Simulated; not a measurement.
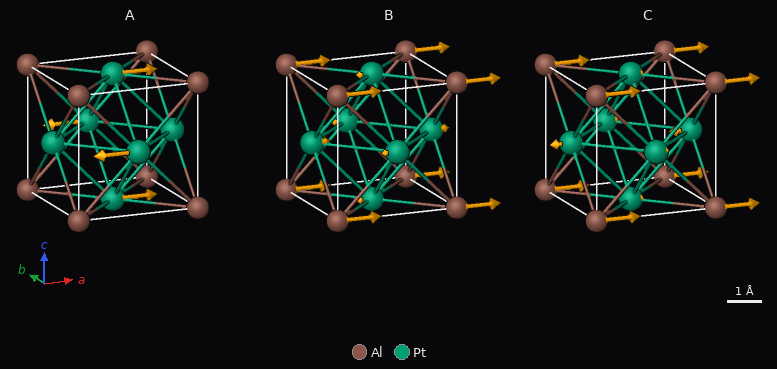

Modes of crystalline AlPt3, space group Pm-3m (No. 221), at the zone centre (one member of each degenerate set). The orange arrows are the displacements of the atoms (eigenvector over the root of the mass), of arbitrary overall length and sign. Style: ball-and-stick. Shown: the cell of the calculation, slightly off an axis.

Level of theory: DFT PBEsol, scalar-relativistic, plane waves, PAW.

The frequencies depend somewhat on the k-mesh and the smearing.

Give the symmetry species and the selection rules of each.

A is T₂u, silent by symmetry (neither infrared- nor Raman-active) (103 cm⁻¹). B is T₁u, infrared-active by symmetry (221 cm⁻¹). C is T₁u, infrared-active by symmetry (170 cm⁻¹). The crystal has a centre of inversion, so no mode is both. In a metal the free carriers screen the infrared response.

The PBEsol phonon run behind this took 5.9 min of wall time on one thread (processor not recorded). The program was a development build.
